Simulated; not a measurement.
The calculation's input:

```
crystal:
  lattice:
    - [-2.7031267676, 2.7031267676, 5.8122427459]
    - [2.7031267676, -2.7031267676, 5.8122427459]
    - [2.7031267676, 2.7031267676, -5.8122427459]
  atoms:
    - { symbol: La, position: [0.0, 0.0, 0.0] }
    - { symbol: La, position: [0.75, 0.25, 0.5] }
    - { symbol: Nb, position: [0.5, 0.5, 0.0] }
    - { symbol: Nb, position: [0.25, 0.75, 0.5] }
    - { symbol: O, position: [0.6573453681, 0.5750246112, 0.4042432307] }
    - { symbol: O, position: [0.3250246112, 0.4207813804, 0.417679243] }
    - { symbol: O, position: [1.0031021374, 0.9073453681, 0.582320757] }
    - { symbol: O, position: [0.1707813804, 0.2531021374, 0.5957567693] }
    - { symbol: O, position: [0.5792186196, -0.0031021374, 0.9042432307] }
    - { symbol: O, position: [0.7468978626, 0.3426546319, 0.917679243] }
    - { symbol: O, position: [0.4249753888, 0.8292186196, 0.082320757] }
    - { symbol: O, position: [0.0926546319, 0.6749753888, 0.0957567693] }
kpoints:
  mp_grid: { grid: [6, 6, 6] }
  band_path:
    path:
      - [0.0, 0.0, 0.0]
      - [0.0, 0.0, 0.5]
      - [0.25, 0.25, 0.25]
      - [0.0, 0.5, 0.0]
      - [0.5, 0.5, -0.5]
      - [0.3040736078, 0.6959263922, -0.3040736078]
      - [-0.3040736078, 0.3040736078, 0.3040736078]
      - [-0.1081472156, 0.1081472156, 0.5]
      - [0.5, 0.5, -0.1081472156]
      - [0.375, 0.375, -0.375]
      - [-0.0625, 0.052083, 0.458333]
    npoints: 1
hamiltonian:
  xc: r2scan
scf:
  occupations: { method: fixed }
  n_extra_bands: 7
output:
  forces: true
  stress: true
  eigenvalues: true
  write_density: true
  write_potential: true
  elf: true
  volumetric_format: npy
```

Below, planes, directions and counts refer to the conventional cell (a = 5.41 Å, b = 5.41 Å, c = 11.62 Å, α = 90.00°, β = 90.00°, γ = 90.00°).

Space group I4₁/a; a cell that goes back to a database of computed crystals (as listed there, or changed since), not necessarily the ambient phase; started from the database structure prototype, which need not be the ambient phase.

These are results of DFT, r2SCAN, plane waves, PAW, not measurements.

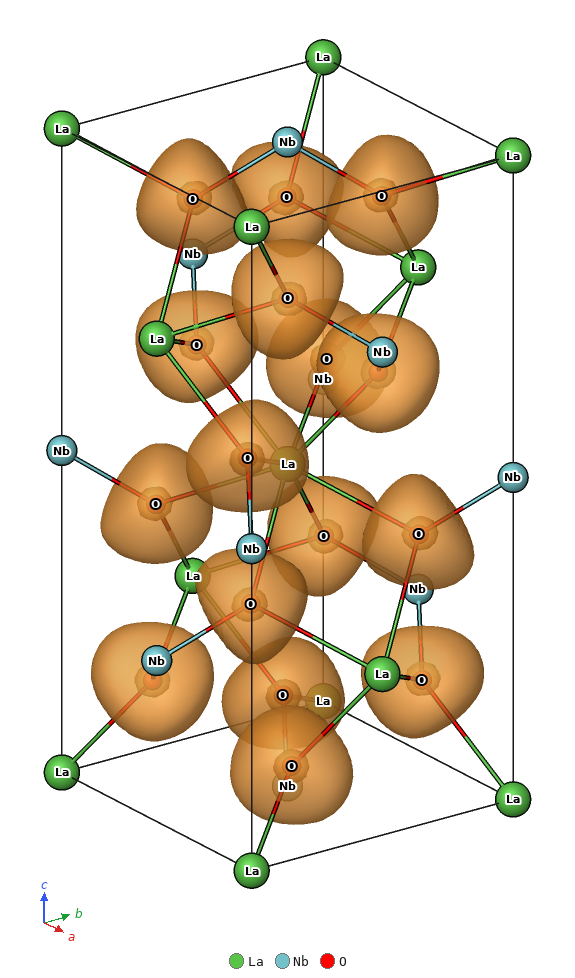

LaNbO$_{4}$. Isosurface of the electron localisation function at 0.6 (orange), seen at an oblique angle. Core shells and regions of very low density are left out. Sticks mark near contacts.

In a PAW calculation such maps are meaningful between the atoms, not at the nuclei.

### Identify the bonds, lone pairs and shells in this picture.

The surface consists of 16 regions wrapped around O (the valence shell of each), counted in one cell of 24 atoms. Regions shared between cells count once. Along the contacts the grid gives the following. Nb–O (1.87 Å): the ELF peaks at about 0.80 in the valence shell of O, 0.6 Å from its nucleus, and drops to about 0.30 between the two atoms. La–O (2.51 Å): the ELF is about 0.20 at the midpoint; an ionic contact with no shared pair.

Time and hardware: the r2SCAN single point behind this (12 atoms in its input) needed 6.8 s of wall time on one NVIDIA H100 GPU, with 2 threads of AMD EPYC 7R13 (Zen 3). The host was shared with other jobs. The program was a development build.
